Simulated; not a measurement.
**Ru: a changed input and its effect**

System: Ru (2 atoms in the cell).
Method of the first run: DFT PBE, scalar-relativistic, plane waves, PAW, no spin polarisation.

The structure derives from an entry of the Crystallography Open Database. Text and figures count atoms from 1; the logs count them from 0 in places.

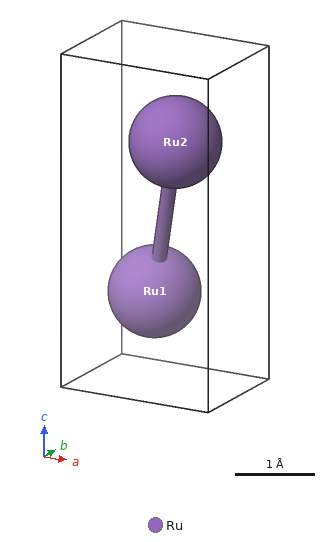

**Figure 1.** The structure as given in the input (ball-and-stick view of the cell of the calculation, seen slightly off an axis; atoms are numbered from 1 in the order of the input). An atom can appear more than once, as a periodic image.

The input, the first run:
```yaml
crystal:
  lattice:
    - [2.7200250911, 0.0, 0.0]
    - [-1.3600125456, 2.3556108278, 0.0]
    - [0.0, 0.0, 4.2967694974]
  atoms:
    - { symbol: Ru, position: [0.3605904365, 0.6661644687, 0.2488335643] }
    - { symbol: Ru, position: [0.6394095635, 0.3338355313, 0.7511664357] }
basis:
  ecutwfc: 420
kpoints:
  mp_grid: { grid: [12, 12, 8] }
hamiltonian:
  xc: pbe
scf:
  occupations: { method: gaussian, width: 0.15 }
output:
  forces: true
  stress: true
  eigenvalues: true
```

Command:
```bash
dft run input.yaml --threads 2 --pin off --max-ram 5120MiB --backend cpu --events-out ev --progress --plain --runs-dir out
```

Hardware: 2 threads of Arm Neoverse V1, 24 GiB of memory available, shared host.

Output, shortened to warnings, some set-up lines, iterations and results (the first run):
```
Basis set: ecut = 420 eV, 537 PW (Γ), exchange–correlation on 40×40×60 points (8 copies of the dense FFT grid, shifted against one another)
Symmetry: 2 space group operations
k-points: 580 of 1152
Initial density: superposition of atomic densities (neutral atoms: chi_scale 0, normalization atom), corrected by the library's trained network
[...]
SCF iter   1: F=—  HF=-11757.315004 eV  |F-HF|=—  |Δ(HF+E_count)|=         —  Δρ=6.53e-3  dr2=2.45e-3  ethr=1.77e-3  ⟨swp⟩=5.0  Hψ=45157  notcnv=0
SCF iter   2: F=—  HF=-11757.317274 eV  |F-HF|=—  |Δ(HF+E_count)|=   2.27e-3  Δρ=3.77e-3  dr2=8.40e-4  ethr=7.65e-6  ⟨swp⟩=2.0  Hψ=24106  notcnv=0
SCF iter   3: F=—  HF=-11757.318297 eV  |F-HF|=—  |Δ(HF+E_count)|=   1.02e-3  Δρ=2.52e-4  dr2=5.42e-6  ethr=2.62e-6  ⟨swp⟩=2.2  Hψ=16742  notcnv=0
SCF iter   4: F=—  HF=-11757.318262 eV  |F-HF|=—  |Δ(HF+E_count)|=   3.45e-5  Δρ=1.03e-4  dr2=1.63e-6  ethr=1.69e-8  ⟨swp⟩=2.0  Hψ=20911  notcnv=0
SCF iter   5: F=—  HF=-11757.318263 eV  |F-HF|=—  |Δ(HF+E_count)|=   4.79e-7  Δρ=4.38e-5  dr2=8.63e-7  ethr=5.11e-9  ⟨swp⟩=2.6  Hψ=19717  notcnv=0
SCF iter   6: F=-11757.318263 eV  HF=-11757.318263 eV  |F-HF|=2.87e-8  |Δ(HF+E_count)|=   1.35e-7  Δρ=1.63e-5  dr2=4.41e-8  ethr=3.13e-10  ⟨swp⟩=3.3  Hψ=48713  notcnv=0
SCF 1 converged in 6 iterations: F = -11757.318263 eV  dr2 = 4.41e-8
SCF converged after 6 iterations
Free energy (F): -11757.318263 eV
Harris-Foulkes:  -11757.318263 eV  (|F-HF|=2.87e-8)
Internal energy: -11757.301413 eV  (E = F + TS)
E sigma→0 (E₀):  -11757.309838 eV
Entropy (-TS):   -0.016849 eV (-8.425 meV/atom)
Fermi energy:    23.169547 eV
--- Per-component energies (eV) ---
  E_band       = -117.299116
  E_kinetic    = 1027.938231
  E_local      = -2546.735317  (includes V_loc(G=0)·N_el)
  E_nonlocal   = 685.959207
  E_hartree    = 818.544635
  E_xc         = -381.044973
  E_vxc        = -478.387353  (∫ρ·V_xc dr)
  E_paw        = -6921.362359  (= ΣΔE_a)
  E_vpaw       = -443.172032  (= ΣTr[D̂ρ^β])
  E_aug_tail   = -0.000354  (compensation charges beyond the density's cutoff)
  E_ewald      = -4440.600483
  E_smearing   = -0.016849  (= −TS)
  E_closure    = 0.000000  (closes the sum)
  Σ components = -11757.318263   (vs F -11757.318263, Δ=0.00e0)
--- Forces (eV/Å), atoms counted from 1 ---
  atom   1  Ru    -1.03318193    -0.02850552     0.12421477
  atom   2  Ru     1.03318193     0.02850552    -0.12421477
  max |Σ_I F_I| component: 0.00e0 eV/Å
--- Stress (GPa, compression-positive) ---
        0.135818      -2.250544      -0.232624
       -2.250543       0.353848       0.039425
       -0.232624       0.039425       2.567284
  P = ⅓ Tr σ = 1.0190 GPa (10.190 kbar)
```

The input of the second run differs as follows (lines with − go, lines with + come):
```diff
-    - [2.7200250911, 0.0, 0.0]
-    - [-1.3600125456, 2.3556108278, 0.0]
-    - [0.0, 0.0, 4.2967694974]
+    - [2.7198841341, -8.865e-07, 2.049e-07]
+    - [-1.3599428348, 2.3554917499, 8.11e-08]
+    - [3.237e-07, 3.348e-07, 4.2965983748]
-    - { symbol: Ru, position: [0.3605904365, 0.6661644687, 0.2488335643] }
-    - { symbol: Ru, position: [0.6394095635, 0.3338355313, 0.7511664357] }
+    - { symbol: Ru, position: [0.3333346484, 0.6666676783, 0.2500001465] }
+    - { symbol: Ru, position: [0.6666653516, 0.3333323217, 0.7499998535] }
+  mixing: { algorithm: broyden, beta: 0.5, ndim: 4 }
```

Predict how the results change.

With the same functional and potentials, the second run lies 39.0 meV per atom lower. The pressure goes from 1.02 to 0.00 GPa. The largest force goes from 1.041 to 0.000 eV/Å. The number of SCF iterations is the same. The irreducible k-points go from 580 to 95.

Output, shortened to warnings, some set-up lines, iterations and results (the second run):
```
Warning: the atoms were moved onto the symmetric positions of the space group found under crystal.symmetry.tolerance 1.0e-5 (fractional; no operation is sought that the atoms, as they stand in a round, miss by more than twice it, and no atom is moved by as much as it), and the run uses the moved positions. Before a round's move an operation carried an atom to 6.45e-6 Å from where it should land, …
Basis set: ecut = 420 eV, 537 PW (Γ), exchange–correlation on 40×40×60 points (8 copies of the dense FFT grid, shifted against one another)
Symmetry: 24 space group operations
k-points: 95 of 1152
Initial density: superposition of atomic densities (neutral atoms: chi_scale 0, normalization atom), corrected by the library's trained network
[...]
SCF iter   1: F=—  HF=-11757.392759 eV  |F-HF|=—  |Δ(HF+E_count)|=         —  Δρ=6.42e-3  dr2=2.27e-3  ethr=1.77e-3  ⟨swp⟩=5.0  Hψ=7424  notcnv=0
SCF iter   2: F=—  HF=-11757.395219 eV  |F-HF|=—  |Δ(HF+E_count)|=   2.46e-3  Δρ=3.76e-3  dr2=8.06e-4  ethr=7.10e-6  ⟨swp⟩=2.0  Hψ=3953  notcnv=0  κ⁻¹=1.0e0(r=1)
SCF iter   3: F=—  HF=-11757.396321 eV  |F-HF|=—  |Δ(HF+E_count)|=   1.10e-3  Δρ=4.03e-4  dr2=1.58e-5  ethr=2.52e-6  ⟨swp⟩=2.1  Hψ=2674  notcnv=0  κ⁻¹=7.2e-3(r=2)
SCF iter   4: F=—  HF=-11757.396327 eV  |F-HF|=—  |Δ(HF+E_count)|=   5.85e-6  Δρ=1.22e-4  dr2=1.41e-6  ethr=4.93e-8  ⟨swp⟩=2.1  Hψ=3363  notcnv=0  κ⁻¹=2.4e-3(r=3)
SCF iter   5: F=—  HF=-11757.396328 eV  |F-HF|=—  |Δ(HF+E_count)|=   8.14e-7  Δρ=5.72e-5  dr2=2.67e-7  ethr=4.41e-9  ⟨swp⟩=2.0  Hψ=2466  notcnv=0  κ⁻¹=1.3e-4(r=4)
SCF iter   6: F=-11757.396328 eV  HF=-11757.396328 eV  |F-HF|=1.16e-10  |Δ(HF+E_count)|=   1.78e-7  Δρ=1.13e-5  dr2=1.45e-8  ethr=3.13e-10  ⟨swp⟩=4.4  Hψ=7029  notcnv=0
SCF 1 converged in 6 iterations: F = -11757.396328 eV  dr2 = 1.45e-8
SCF converged after 6 iterations
Stability not checked: this state was not tested for a lower state beside it, because the mixer in use, unlike msr1, does not test its closes by its own steps (another_mixer; see scf.mixing.algorithm and scf.lower_state_search)
Free energy (F): -11757.396328 eV
Harris-Foulkes:  -11757.396328 eV  (|F-HF|=1.16e-10)
Internal energy: -11757.379216 eV  (E = F + TS)
E sigma→0 (E₀):  -11757.387772 eV
Entropy (-TS):   -0.017111 eV (-8.556 meV/atom)
Fermi energy:    23.159271 eV
--- Per-component energies (eV) ---
  E_band       = -117.371882
  E_kinetic    = 1027.670884
  E_local      = -2543.872360  (includes V_loc(G=0)·N_el)
  E_nonlocal   = 685.784375
  E_hartree    = 817.226564
  E_xc         = -381.014520
  E_vxc        = -478.347225  (∫ρ·V_xc dr)
  E_paw        = -6921.285845  (= ΣΔE_a)
  E_vpaw       = -443.060186  (= ΣTr[D̂ρ^β])
  E_aug_tail   = -0.000378  (compensation charges beyond the density's cutoff)
  E_ewald      = -4441.887937
  E_smearing   = -0.017111  (= −TS)
  E_closure    = -0.000000  (closes the sum)
  Σ components = -11757.396328   (vs F -11757.396328, Δ=0.00e0)
--- Forces (eV/Å), atoms counted from 1 ---
  atom   1  Ru     0.00000000    -0.00000000     0.00000000
  atom   2  Ru    -0.00000000     0.00000000    -0.00000000
  max |Σ_I F_I| component: 9.25e-18 eV/Å
--- Stress (GPa, compression-positive) ---
       -0.008744      -0.000000       0.000000
       -0.000000      -0.008744      -0.000000
        0.000000      -0.000000       0.011192
  P = ⅓ Tr σ = -0.0021 GPa (-0.021 kbar)
```

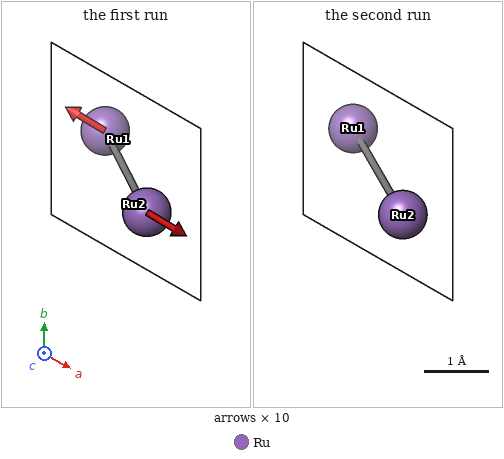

**Figure 2.** The two input geometries at one scale (ball-and-stick view of the cell of the calculation, along the c axis). The red arrows on the first give the shifts of the atoms relative to the cell, with their mean removed, magnified 10 times. The largest moves, 0.075 Å, are those of Ru1 and Ru2. (The mean shift of all atoms is removed.) The cell stays as it was. Among the contacts that change: Ru1–Ru2 2.748 → 2.661 Å.

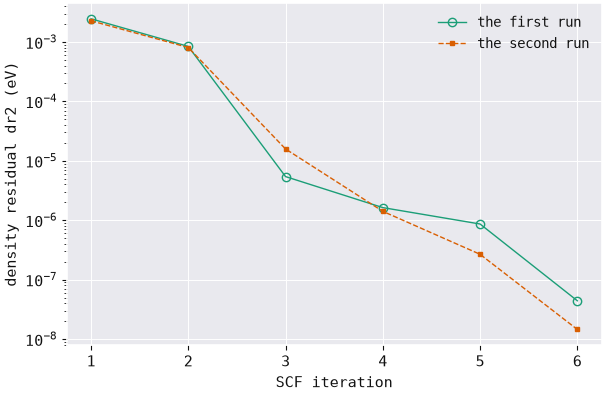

**Figure 3.** Convergence of the two runs: density residual dr2 against the SCF iteration. The first run takes 6 iterations in all, and the second run takes 6.

The two runs side by side:

| quantity | the first run | the second run |
| --- | --- | --- |
| outcome | converged | converged |
| free energy per atom (eV) | −5878.6591 | −5878.6982 |
| energy per atom, smearing taken to zero (eV) | −5878.6549 | −5878.6939 |
| gap on the mesh (eV) | 0.00 | 0.00 |
| pressure (GPa) | 1.02 | 0.00 |
| largest force (eV/Å) | 1.041 | 0.000 |
| SCF iterations | 6 | 6 |
| irreducible k-points | 580 | 95 |
| plane waves at Γ | 537 | 537 |
| wall time (shared host) | 7.8 s | 1.3 s |

For the second run: Warnings: the structure was made exactly symmetric.
